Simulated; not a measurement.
**A series of single points on HfN**

System: HfN (F-43m, 2 atoms in the cell).
Method: Kohn-Sham DFT of a periodic cell, PBE0, built-in PAW, no spin polarisation.

The 6 runs differ only in the geometry, by an even scaling of the cell at fixed fractional positions. The structure derives from a Materials Project entry.

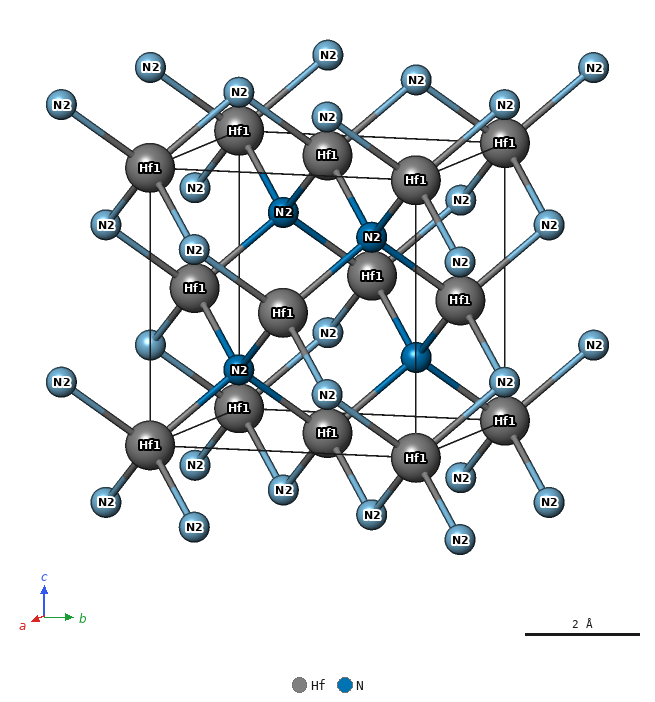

Figure 1. The structure of run 4 (ball-and-stick view of the cell 4 times as large as that of the calculation, set on its symmetry axes, seen slightly off an axis; neighbours outside the cell are drawn fainter; atoms are numbered from 1 in the order of the input).

**Input of run 4**
```yaml
crystal:
  lattice:
    - [0.0, 2.4710795731, 2.4710795731]
    - [2.4710795731, 0.0, 2.4710795731]
    - [2.4710795731, 2.4710795731, 0.0]
  atoms:
    - { symbol: Hf, position: [0.0, 0.0, 0.0] }
    - { symbol: "N", position: [0.25, 0.25, 0.25] }
hamiltonian:
  xc: pbe0
  pseudopotentials: { kind: paw }
kpoints:
  mp_grid: { grid: [6, 6, 6] }
scf:
  occupations: { method: fermi_dirac, width: 0.05 }
output:
  forces: true
  stress: true
  eigenvalues: true
```

Run 5 differs from it as follows:
```diff
-    - [0.0, 2.4710795731, 2.4710795731]
-    - [2.4710795731, 0.0, 2.4710795731]
-    - [2.4710795731, 2.4710795731, 0.0]
+    - [0.0, 2.487125994, 2.487125994]
+    - [2.487125994, 0.0, 2.487125994]
+    - [2.487125994, 2.487125994, 0.0]
```

**Results, with one run withheld**

| run | volume per atom (Å³) | free energy per atom, from the lowest run given (meV) | pressure (GPa) |
| --- | --- | --- | --- |
| 1 | 14.201 | 8.19 | 6.76 |
| 2 | 14.497 | 0.01 | 2.15 |
| 3 | 14.793 | 0.00 | −2.03 |
| 4 | 15.089 | 7.34 | −5.82 |
| 5 | 15.385 | ? | ? |
| 6 | 15.681 | 41.17 | −12.34 |

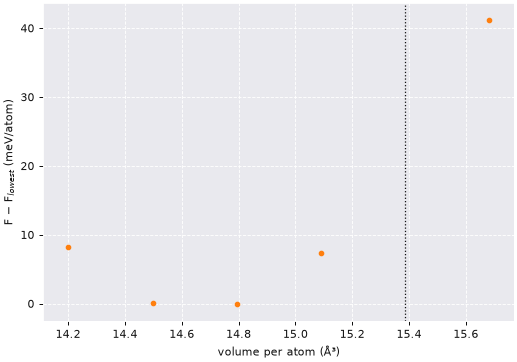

Figure 2. Free energy per atom of the runs given; the dotted line marks run 5.

What should run 5 give?

A cubic polynomial in V^(−2/3) (the Birch–Murnaghan form), fitted to the 5 runs given, misses them by under 0.01 meV per atom. With x = V^(−2/3) − 0.16561 Å⁻², it reads F = 0.65948 − 2223.7 x + 7.6118e+05 x² + 6.2196e+05 x³ (meV per atom). At run 5 it gives 21.28 meV per atom, and the run itself gives 21.22. The slope of the fit gives a pressure −dF/dV of −9.21 GPa there, and the run prints −9.25 GPa. The fit has its minimum at 14.644 Å³ per atom, where V d²F/dV² gives 207 GPa: the bulk modulus at this level, since symmetry fixes the shape and the positions.

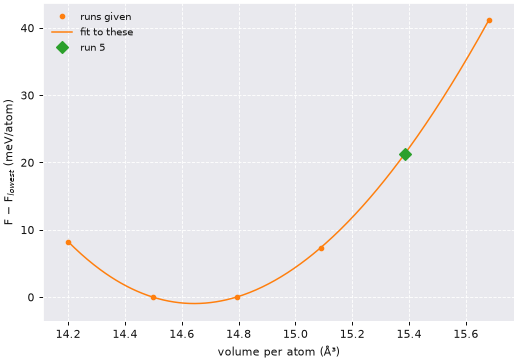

Figure 3. The fit and the withheld run.

**Output, shortened to warnings, some set-up lines, iterations and results (run 5)**
```
Warning: output.stress: scf.convergence.dr2_threshold = 1e-7 eV (the SCF's general default) is looser than the 2e-10 eV advised for a printed stress (1e-10 eV for each atom of the cell: 2). What an SCF threshold leaves in a stress goes as its square root, and in the free energy as the threshold itself, and one threshold admits the most on a small cell: of the crystals measured, under no hybrid …
Warning: output.stress: scf.exx.energy_threshold = 1e-6 eV is looser than the 2e-8 eV advised for a stress under a hybrid functional (1e-8 eV for each atom of the cell: 2). Every SCF of the exchange loop can meet its threshold on dr2 while the loop round them stops early: no threshold on dr2 bounds what that leaves in the stress. Set scf.exx.energy_threshold to 2e-8 eV or tighter. The threshold …
Basis set: ecut = 420 eV, 609 PW (Γ), exchange–correlation on 48×48×48 points (8 copies of the dense FFT grid, shifted against one another)
Symmetry: 24 space group operations
k-points: 16 of 216 (time reversal used)
Initial density: superposition of atomic densities (neutral atoms: chi_scale 0, normalization atom), corrected by the library's trained network
[...]
SCF iter   1: F=—  HF=-16108.183662 eV  |F-HF|=—  |Δ(HF+E_count)|=         —  Δρ=8.24e-3  dr2=2.24e-2  ethr=1.77e-3  ⟨swp⟩=5.6  Hψ=1230  notcnv=0
SCF iter   2: F=—  HF=-16108.180221 eV  |F-HF|=—  |Δ(HF+E_count)|=   3.44e-3  Δρ=2.35e-3  dr2=1.44e-3  ethr=4.68e-6  ⟨swp⟩=2.6  Hψ=1336  notcnv=0
SCF iter   3: F=—  HF=-16108.180369 eV  |F-HF|=—  |Δ(HF+E_count)|=   1.48e-4  Δρ=6.52e-4  dr2=7.01e-5  ethr=4.65e-6  ⟨swp⟩=3.3  Hψ=627  notcnv=0
SCF iter   4: F=—  HF=-16108.180442 eV  |F-HF|=—  |Δ(HF+E_count)|=   7.33e-5  Δρ=2.28e-4  dr2=1.14e-5  ethr=2.26e-7  ⟨swp⟩=3.8  Hψ=848  notcnv=0
SCF iter   5: F=—  HF=-16108.180440 eV  |F-HF|=—  |Δ(HF+E_count)|=   2.31e-6  Δρ=3.14e-5  dr2=1.59e-7  ethr=3.68e-8  ⟨swp⟩=4.0  Hψ=895  notcnv=0
[... 13 lines ...]
SCF iter   5: F=-16106.096601 eV  HF=-16106.096601 eV  |F-HF|=7.51e-9  |Δ(HF+E_count)|=   4.21e-8  Δρ=5.15e-6  dr2=8.08e-9  ethr=3.45e-10  ⟨swp⟩=3.6  Hψ=657  notcnv=0  defer=1
SCF 3 converged in 5 iterations: F = -16106.096601 eV  dr2 = 8.08e-9
SCF iter   1: F=—  HF=-16106.096602 eV  |F-HF|=—  |Δ(HF+E_count)|=         —  Δρ=8.28e-6  dr2=9.65e-9  ethr=5.85e-9  ⟨swp⟩=5.0  Hψ=702  notcnv=0
SCF iter   2: F=-16106.096602 eV  HF=-16106.096602 eV  |F-HF|=2.76e-9  |Δ(HF+E_count)|=   1.13e-9  Δρ=4.20e-6  dr2=3.95e-9  ethr=3.07e-11  ⟨swp⟩=4.4  Hψ=751  notcnv=0  defer=2
SCF 4 converged in 2 iterations: F = -16106.096602 eV  dr2 = 3.95e-9
  Residual-converged pass: ⟨swp⟩=3.4  Hψ=717  notcnv=0  max |occ|·‖R‖ = 2.3e-6 eV (tolerance 2.4e-6 eV)  dr2=3.98e-9  dr2_onsite=3.73e-10  max |Δocc| = 2.6e-14
hybrid outer 3: dexx = +3.516e-9 eV, tail = 9.00e-9 eV, Δε = 1.83e-4 eV (about 7.63e-5 eV left of the loop's levels), ΔF = 3.70e-17 eV/Å (tail 5.72e-4)
hybrid SCF converged: 3 outer / 12 inner (+7 warm-up), last move |dexx| = 3.52e-9 eV, tail = 9.00e-9 eV
Stability not checked: this state was not tested for a lower state beside it, because the functional holds exact exchange (a hybrid, or Hartree-Fock), whose exchange loop this test does not read (fock_operator; see scf.lower_state_search)
Free energy (F): -16106.096602 eV
Frozen-core exchange: fock
Harris-Foulkes:  -16106.096602 eV  (|F-HF|=2.76e-9)
Internal energy: -16106.092907 eV  (E = F + TS)
E sigma→0 (E₀):  -16106.094754 eV
Entropy (-TS):   -0.003695 eV (-1.847 meV/atom)
Fermi energy:    17.749397 eV
--- Per-component energies (eV) ---
  E_band       = -113.171658
  E_kinetic    = 546.740066
  E_local      = -5739.974803  (includes V_loc(G=0)·N_el)
  E_nonlocal   = -1213.772379
  E_hartree    = 2650.406153
  E_xc         = -275.120445
  E_vxc        = -261.964604  (∫ρ·V_xc dr)
  E_exx        = -141.114365  (= α·E_x^exact, valence–valence)
  E_paw        = -6980.571335  (= ΣΔE_a)
  E_vpaw       = 1537.214850  (= ΣTr[D̂ρ^β])
  E_aug_tail   = 0.000092  (compensation charges beyond the density's cutoff)
  E_ewald      = -4953.776645
  E_core_change = 1.090754  (= ΣΔE_core)
  E_smearing   = -0.003695  (= −TS)
  E_closure    = 0.000000  (closes the sum)
  Σ components = -16106.096602   (vs F -16106.096602, Δ=1.82e-12)
--- Forces (eV/Å), atoms counted from 1 ---
  atom   1  Hf     0.00000000    -0.00000000     0.00000000
  atom   2  N     -0.00000000     0.00000000     0.00000000
  max |Σ_I F_I| component: 2.43e-16 eV/Å
--- Stress (GPa, compression-positive) ---
       -9.246155       0.000000      -0.000000
        0.000000      -9.246155       0.000000
       -0.000000       0.000000      -9.246155
  P = ⅓ Tr σ = -9.2462 GPa (-92.462 kbar)
```

Warnings of the run: the exchange loop's threshold is looser than advised for the stress; the SCF threshold is looser than advised for the printed stress. Spin–orbit coupling is left out, which matters for Hf. The cell holds an odd number of electrons but the run has no spin polarisation.

Time and hardware: 6 timed runs behind this (PBE0 single point; inputs of 2 atoms) took 19 to 84 s of wall time each (median 75 s), on 2 threads of AMD EPYC 7R13 (Zen 3) or Intel Xeon at 2.5 GHz (Skylake/Cascade Lake), plus one NVIDIA H100 GPU for one of the runs. Launch command of the longest: `dft run input.yaml --threads 2 --pin off --max-ram 5632MiB --backend cpu --events-out ev --progress --plain --runs-dir out`. The hosts were shared with other jobs. The program was a development build.
